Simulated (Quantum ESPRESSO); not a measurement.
# Run report: CSO, band-structure run (part 1 of 2)

- system: CSO (R3m, 3 atoms in the cell)
- method: Kohn-Sham DFT of a periodic cell, r2SCAN, SG15 PBE 1.2, no spin polarisation (Quantum ESPRESSO 7.5)

The structure derives from a Materials Project entry.

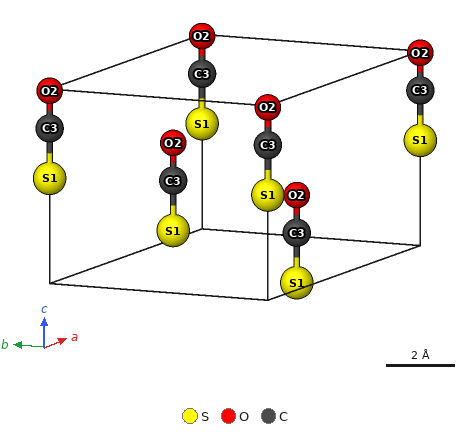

**Figure 1.** The structure as given in the input (ball-and-stick view of the cell 3 times as large as that of the calculation, set on its symmetry axes, seen at an oblique angle; atoms are numbered from 1 in the order of the input). An atom can appear more than once, as a periodic image. Near neighbours in the periodic cell (some may lie outside the picture): S has 1 C at 1.56 Å; O has 1 C at 1.18 Å; C has 1 O at 1.18 Å and 1 S at 1.56 Å.

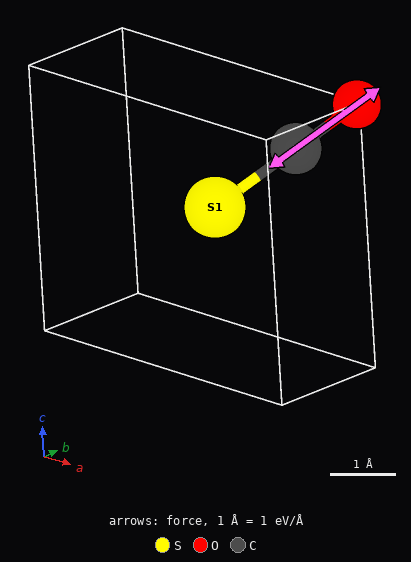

**Figure 2.** Forces on the atoms as pink arrows (ball-and-stick view of the cell of the calculation, seen slightly off an axis; atoms are numbered from 1 in the order of the input); the smallest are left out. The largest act on O2 (1.73 eV/Å); C3 (1.65 eV/Å). The geometry is not a stationary point of this energy.

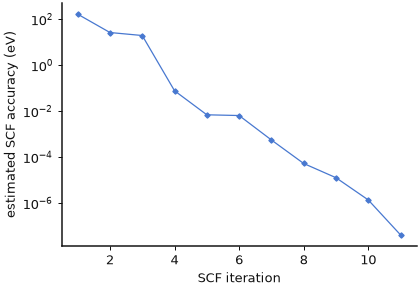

**Figure 3.** Convergence of the self-consistent field: estimated SCF accuracy against the iteration. The field takes 11 iterations in all.

The input and output of the run follow.

**Input**
```
&CONTROL
  calculation = 'scf'
  prefix = 'pwscf'
  outdir = './tmp'
  pseudo_dir = './pseudo'
  tprnfor = .true.
  tstress = .true.
  disk_io = 'low'
/
&SYSTEM
  ibrav = 0
  celldm(1) = 8
  nat = 3
  ntyp = 3
  ecutwfc = 88
  nbnd = 14
  input_dft = 'r2scan'
  occupations = 'smearing'
  smearing = 'fd'
  degauss = 0.00367493
  nosym = .true.
/
&ELECTRONS
  conv_thr = 1d-08
  electron_maxstep = 120
  mixing_beta = 0.5
/
ATOMIC_SPECIES
S     32.0600 S_ONCV_PBE-1.2.upf
O     15.9990 O_ONCV_PBE-1.2.upf
C     12.0110 C_ONCV_PBE-1.2.upf
CELL_PARAMETERS alat
  0.7780921394884   0.4492317061790   0.4779872263270
 -0.7780921394884   0.4492317061790   0.4779872263270
  0.0000000000000  -0.8984634123816   0.4779872263270
ATOMIC_POSITIONS crystal
S      0.5410040000    0.5410040000    0.5410040000
O      0.9914930000    0.9914930000    0.9914930000
C      0.7977030000    0.7977030000    0.7977030000
K_POINTS automatic
5 5 5 0 0 0
```

**File bands.in**
```
&CONTROL
  calculation = 'bands'
  prefix = 'pwscf'
  outdir = './tmp'
  pseudo_dir = './pseudo'
  disk_io = 'low'
  verbosity = 'high'
/
&SYSTEM
  ibrav = 0
  celldm(1) = 8
  nat = 3
  ntyp = 3
  ecutwfc = 88
  nbnd = 14
  input_dft = 'r2scan'
  occupations = 'smearing'
  smearing = 'fd'
  degauss = 0.00367493
  nosym = .true.
/
&ELECTRONS
  conv_thr = 1d-08
  electron_maxstep = 120
  mixing_beta = 0.5
  diago_full_acc = .true.
  startingwfc = 'random'
/
ATOMIC_SPECIES
S     32.0600 S_ONCV_PBE-1.2.upf
O     15.9990 O_ONCV_PBE-1.2.upf
C     12.0110 C_ONCV_PBE-1.2.upf
CELL_PARAMETERS alat
  0.7780921394884   0.4492317061790   0.4779872263270
 -0.7780921394884   0.4492317061790   0.4779872263270
  0.0000000000000  -0.8984634123816   0.4779872263270
ATOMIC_POSITIONS crystal
S      0.5410040000    0.5410040000    0.5410040000
O      0.9914930000    0.9914930000    0.9914930000
C      0.7977030000    0.7977030000    0.7977030000
K_POINTS crystal
60
 0.0000000000  0.0000000000  0.0000000000 1
 0.0534595648 -0.0715404352  0.0534595648 1
 0.1069191296 -0.1430808704  0.1069191296 1
 0.1603786944 -0.2146213056  0.1603786944 1
 0.2138382592 -0.2861617408  0.2138382592 1
 0.2672978240 -0.3577021760  0.2672978240 1
 0.3207573888 -0.4292426112  0.3207573888 1
 0.3742169536 -0.5007830464  0.3742169536 1
 0.4276765184 -0.5723234816  0.4276765184 1
 0.5000000000 -0.5000000000  0.5000000000 1
 0.4855353037 -0.4144646963  0.4855353037 1
 0.4710706074 -0.3289293926  0.4710706074 1
 0.4566059111 -0.2433940889  0.4566059111 1
 0.4421412147 -0.1578587853  0.4421412147 1
 0.4276765184 -0.0723234816  0.4276765184 1
 0.4132118221  0.0132118221  0.4132118221 1
 0.3987471258  0.0987471258  0.3987471258 1
 0.3842824295  0.1842824295  0.3842824295 1
 0.3698177332  0.2698177332  0.3698177332 1
 0.3553530368  0.3553530368  0.3553530368 1
 0.3158693661  0.3158693661  0.3158693661 1
 0.2763856953  0.2763856953  0.2763856953 1
 0.2369020246  0.2369020246  0.2369020246 1
 0.1974183538  0.1974183538  0.1974183538 1
 0.1579346830  0.1579346830  0.1579346830 1
 0.1184510123  0.1184510123  0.1184510123 1
 0.0789673415  0.0789673415  0.0789673415 1
 0.0394836708  0.0394836708  0.0394836708 1
 0.0000000000  0.0000000000  0.0000000000 1
 0.0625000000 -0.0625000000  0.0000000000 1
 0.1250000000 -0.1250000000  0.0000000000 1
 0.1875000000 -0.1875000000  0.0000000000 1
 0.2500000000 -0.2500000000  0.0000000000 1
 0.3125000000 -0.3125000000  0.0000000000 1
 0.3750000000 -0.3750000000  0.0000000000 1
 0.4375000000 -0.4375000000  0.0000000000 1
 0.5000000000 -0.5000000000  0.0000000000 1
 0.5144646963 -0.4855353037 -0.0855353037 1
 0.5289293926 -0.4710706074 -0.1710706074 1
 0.5433940889 -0.4566059111 -0.2566059111 1
 0.5578587853 -0.4421412147 -0.3421412147 1
 0.5723234816 -0.4276765184 -0.4276765184 1
 0.6446469632 -0.3553530368 -0.3553530368 1
 0.6239831113 -0.3045883173 -0.3045883173 1
 0.6033192594 -0.2538235977 -0.2538235977 1
 0.5826554075 -0.2030588782 -0.2030588782 1
 0.5619915556 -0.1522941586 -0.1522941586 1
 0.5413277038 -0.1015294391 -0.1015294391 1
 0.5206638519 -0.0507647195 -0.0507647195 1
 0.5000000000  0.0000000000  0.0000000000 1
 0.5000000000 -0.0500000000  0.0500000000 1
 0.5000000000 -0.1000000000  0.1000000000 1
 0.5000000000 -0.1500000000  0.1500000000 1
 0.5000000000 -0.2000000000  0.2000000000 1
 0.5000000000 -0.2500000000  0.2500000000 1
 0.5000000000 -0.3000000000  0.3000000000 1
 0.5000000000 -0.3500000000  0.3500000000 1
 0.5000000000 -0.4000000000  0.4000000000 1
 0.5000000000 -0.4500000000  0.4500000000 1
 0.5000000000 -0.5000000000  0.5000000000 1
```

Run as:
```bash
OMP_NUM_THREADS=1 mpirun -n 4 pw.x -nk 2 -in pw.in > pw.out
OMP_NUM_THREADS=1 mpirun -n 4 pw.x -nk 4 -in bands.in > bands.out
```

**What the program printed**
```
This program is part of the open-source Quantum ESPRESSO suite
     for quantum simulation of materials; please cite
         "P. Giannozzi et al., J. Phys.:Condens. Matter 21 395502 (2009);
         "P. Giannozzi et al., J. Phys.:Condens. Matter 29 465901 (2017);
         "P. Giannozzi et al., J. Chem. Phys. 152 154105 (2020);
          URL
     in publications or presentations arising from this work. More details at

     IMPORTANT: XC functional enforced from input :
     Exchange-correlation= R2SCAN
                           (   0   0   0   0   0 497 498)
     Any further DFT definition will be discarded
     Please, verify this is what you really want

     K-points division:     npool     =       2
     Subspace diagonalization in iterative solution of the eigenvalue problem:
     a serial algorithm will be used

     --------------------
     sticks:   dense  smooth     PW     G-vecs:    dense   smooth      PW
     Min         915     915    254                28597    28597    4341
     Max         916     916    257                28600    28600    4342
     Sum        1831    1831    511                57197    57197    8683

     Using Slab Decomposition

     bravais-lattice index     =            0
     lattice parameter (alat)  =       8.0000  a.u.
     unit-cell volume          =     513.2618 (a.u.)^3
     number of atoms/cell      =            3
     number of atomic types    =            3
     number of electrons       =        16.00
     number of Kohn-Sham states=           14
     kinetic-energy cutoff     =      88.0000  Ry
     charge density cutoff     =     352.0000  Ry
     scf convergence threshold =      1.0E-08
     mixing beta               =       0.5000
     number of iterations used =            8  plain     mixing
     Exchange-correlation= R2SCAN
                           (   0   0   0   0   0 497 498)

     celldm(1)=   8.000000  celldm(2)=   0.000000  celldm(3)=   0.000000
     celldm(4)=   0.000000  celldm(5)=   0.000000  celldm(6)=   0.000000

     crystal axes: (cart. coord. in units of alat)
               a(1) = (   0.778092   0.449232   0.477987 )
               a(2) = (  -0.778092   0.449232   0.477987 )
               a(3) = (   0.000000  -0.898463   0.477987 )

     reciprocal axes: (cart. coord. in units 2 pi/alat)
               b(1) = (  0.642597  0.371004  0.697369 )
               b(2) = ( -0.642597  0.371004  0.697369 )
               b(3) = ( -0.000000 -0.742008  0.697369 )

     PseudoPot. # 1 for S  read from file:
     S_ONCV_PBE-1.2.upf
     Pseudo is Norm-conserving, Zval =  6.0
     Generated using ONCVPSP code by D. R. Hamann
     Using radial grid of  602 points,  4 beta functions with:
                l(1) =   0
                l(2) =   0
                l(3) =   1
                l(4) =   1

     PseudoPot. # 2 for O  read from file:
     O_ONCV_PBE-1.2.upf
     Pseudo is Norm-conserving, Zval =  6.0
     Generated using ONCVPSP code by D. R. Hamann
     Using radial grid of  602 points,  4 beta functions with:
                l(1) =   0
                l(2) =   0
                l(3) =   1
                l(4) =   1

     PseudoPot. # 3 for C  read from file:
     C_ONCV_PBE-1.2.upf
     Pseudo is Norm-conserving, Zval =  4.0
     Generated using ONCVPSP code by D. R. Hamann
     Using radial grid of  602 points,  4 beta functions with:
                l(1) =   0
                l(2) =   0
                l(3) =   1
                l(4) =   1

     atomic species   valence    mass     pseudopotential
     S                 6.00    32.06000     S ( 1.00)
     O                 6.00    15.99900     O ( 1.00)
     C                 4.00    12.01100     C ( 1.00)

     No symmetry found

   Cartesian axes

     site n.     atom                  positions (alat units)
         1        S      tau(   1) = (   0.0000000  -0.0000000   0.7757790  )
         2        O      tau(   2) = (  -0.0000000  -0.0000000   1.4217630  )
         3        C      tau(   3) = (  -0.0000000  -0.0000000   1.1438755  )

     number of k points=    63  Fermi-Dirac smearing, width (Ry)=  0.0037
                       cart. coord. in units 2pi/alat
        k(    1) = (   0.0000000   0.0000000   0.0000000), wk =   0.0160000
        k(    2) = (  -0.0000000  -0.1484015   0.1394737), wk =   0.0320000
        k(    3) = (  -0.0000000  -0.2968030   0.2789475), wk =   0.0320000
        k(    4) = (  -0.1285195   0.0742008   0.1394737), wk =   0.0320000
        k(    5) = (  -0.1285195  -0.0742008   0.2789475), wk =   0.0320000
        k(    6) = (  -0.1285195  -0.2226023   0.4184212), wk =   0.0320000
        k(    7) = (  -0.1285195   0.3710038  -0.1394737), wk =   0.0320000
        k(    8) = (  -0.1285195   0.2226023   0.0000000), wk =   0.0320000
        k(    9) = (  -0.2570390   0.1484015   0.2789475), wk =   0.0320000
        k(   10) = (  -0.2570390   0.0000000   0.4184212), wk =   0.0320000
        k(   11) = (  -0.2570390  -0.1484015   0.5578950), wk =   0.0320000
        k(   12) = (  -0.2570390   0.4452046   0.0000000), wk =   0.0320000
        k(   13) = (  -0.2570390   0.2968030   0.1394737), wk =   0.0320000
        k(   14) = (   0.1285195   0.0742008   0.1394737), wk =   0.0320000
        k(   15) = (   0.1285195  -0.0742008   0.2789475), wk =   0.0320000
        k(   16) = (   0.1285195  -0.2226023   0.4184212), wk =   0.0320000
        k(   17) = (   0.1285195   0.3710038  -0.1394737), wk =   0.0320000
        k(   18) = (   0.1285195   0.2226023   0.0000000), wk =   0.0320000
        k(   19) = (   0.0000000   0.1484015   0.2789475), wk =   0.0320000
        k(   20) = (   0.0000000   0.0000000   0.4184212), wk =   0.0320000
        k(   21) = (   0.0000000  -0.1484015   0.5578950), wk =   0.0320000
        k(   22) = (   0.0000000   0.4452046   0.0000000), wk =   0.0320000
        k(   23) = (   0.0000000   0.2968030   0.1394737), wk =   0.0320000
        k(   24) = (  -0.1285195   0.2226023   0.4184212), wk =   0.0320000
        k(   25) = (  -0.1285195   0.0742008   0.5578950), wk =   0.0320000
        k(   26) = (  -0.1285195  -0.0742008   0.6973687), wk =   0.0320000
        k(   27) = (  -0.1285195   0.5194053   0.1394737), wk =   0.0320000
        k(   28) = (  -0.1285195   0.3710038   0.2789475), wk =   0.0320000
        k(   29) = (   0.3855585  -0.0742008  -0.1394737), wk =   0.0320000
        k(   30) = (   0.3855585  -0.2226023  -0.0000000), wk =   0.0320000
        k(   31) = (   0.3855585  -0.3710038   0.1394737), wk =   0.0320000
        k(   32) = (   0.3855585   0.2226023  -0.4184212), wk =   0.0320000
        k(   33) = (   0.3855585   0.0742008  -0.2789475), wk =   0.0320000
        k(   34) = (   0.2570390   0.0000000   0.0000000), wk =   0.0320000
        k(   35) = (   0.2570390  -0.1484015   0.1394737), wk =   0.0320000
        k(   36) = (   0.2570390  -0.2968030   0.2789475), wk =   0.0320000
        k(   37) = (   0.2570390   0.2968030  -0.2789475), wk =   0.0320000
        k(   38) = (   0.2570390   0.1484015  -0.1394737), wk =   0.0320000
        k(   39) = (   0.2570390   0.1484015   0.2789475), wk =   0.0320000
        k(   40) = (   0.2570390   0.0000000   0.4184212), wk =   0.0320000
        k(   41) = (   0.2570390  -0.1484015   0.5578950), wk =   0.0320000
        k(   42) = (   0.2570390   0.4452046   0.0000000), wk =   0.0320000
        k(   43) = (   0.2570390   0.2968030   0.1394737), wk =   0.0320000
        k(   44) = (   0.1285195   0.2226023   0.4184212), wk =   0.0320000
        k(   45) = (   0.1285195   0.0742008   0.5578950), wk =   0.0320000
        k(   46) = (   0.1285195  -0.0742008   0.6973687), wk =   0.0320000
        k(   47) = (   0.1285195   0.5194053   0.1394737), wk =   0.0320000
        k(   48) = (   0.1285195   0.3710038   0.2789475), wk =   0.0320000
        k(   49) = (   0.0000000   0.2968030   0.5578950), wk =   0.0320000
        k(   50) = (   0.0000000   0.1484015   0.6973687), wk =   0.0320000
        k(   51) = (   0.0000000   0.0000000   0.8368424), wk =   0.0320000
        k(   52) = (   0.0000000   0.5936061   0.2789475), wk =   0.0320000
        k(   53) = (   0.0000000   0.4452046   0.4184212), wk =   0.0320000
        k(   54) = (   0.5140779  -0.0000000  -0.0000000), wk =   0.0320000
        k(   55) = (   0.5140779  -0.1484015   0.1394737), wk =   0.0320000
        k(   56) = (   0.5140779  -0.2968030   0.2789475), wk =   0.0320000
        k(   57) = (   0.5140779   0.2968030  -0.2789475), wk =   0.0320000
        k(   58) = (   0.5140779   0.1484015  -0.1394737), wk =   0.0320000
        k(   59) = (   0.3855585   0.0742008   0.1394737), wk =   0.0320000
        k(   60) = (   0.3855585  -0.0742008   0.2789475), wk =   0.0320000
        k(   61) = (   0.3855585  -0.2226023   0.4184212), wk =   0.0320000
        k(   62) = (   0.3855585   0.3710038  -0.1394737), wk =   0.0320000
        k(   63) = (   0.3855585   0.2226023   0.0000000), wk =   0.0320000

     Dense  grid:    57197 G-vectors     FFT dimensions: (  50,  50,  50)

     WARNING: libxc functional with ID  497 depends
      on external parameters: check the user_guide of
      QE if you need to modify them or to check their
      default values.

     WARNING: libxc functional with ID  498 depends
      on external parameters: check the user_guide of
      QE if you need to modify them or to check their
      default values.

     Initial potential from superposition of free atoms

     starting charge      15.9817, renormalised to      16.0000
     Starting wfcs are random

     Self-consistent Calculation

     iteration #  1     ecut=    88.00 Ry     beta= 0.50
     Davidson diagonalization with overlap
     ethr =  1.00E-02,  avg # of iterations = 10.1

     total energy              =     -63.67867865 Ry
     estimated scf accuracy    <      12.58935833 Ry

     iteration #  2     ecut=    88.00 Ry     beta= 0.50
     Davidson diagonalization with overlap
     ethr =  1.00E-02,  avg # of iterations =  1.0

     total energy              =     -63.70939593 Ry
     estimated scf accuracy    <       1.95369202 Ry

     iteration #  3     ecut=    88.00 Ry     beta= 0.50
     Davidson diagonalization with overlap
     ethr =  1.00E-02,  avg # of iterations =  1.0

     total energy              =     -63.72352771 Ry
     estimated scf accuracy    <       1.50320602 Ry

     iteration #  4     ecut=    88.00 Ry     beta= 0.50
     Davidson diagonalization with overlap
     ethr =  9.40E-03,  avg # of iterations =  1.0

     total energy              =     -63.75706567 Ry
     estimated scf accuracy    <       0.00583045 Ry

     iteration #  5     ecut=    88.00 Ry     beta= 0.50
     Davidson diagonalization with overlap
     ethr =  3.64E-05,  avg # of iterations =  3.3

     total energy              =     -63.75796500 Ry
     estimated scf accuracy    <       0.00052192 Ry

     iteration #  6     ecut=    88.00 Ry     beta= 0.50
     Davidson diagonalization with overlap
     ethr =  3.26E-06,  avg # of iterations =  4.1

     total energy              =     -63.75802674 Ry
     estimated scf accuracy    <       0.00048850 Ry

     iteration #  7     ecut=    88.00 Ry     beta= 0.50
     Davidson diagonalization with overlap
     ethr =  3.05E-06,  avg # of iterations =  1.0

     total energy              =     -63.75804196 Ry
     estimated scf accuracy    <       0.00004190 Ry
```

Run time: a run of the r2SCAN band structure behind this (3 atoms in its input) took 1.9 min of wall time on 4 MPI ranks of Intel Xeon Platinum 8488C (Sapphire Rapids). The host was shared, so the time is rough.
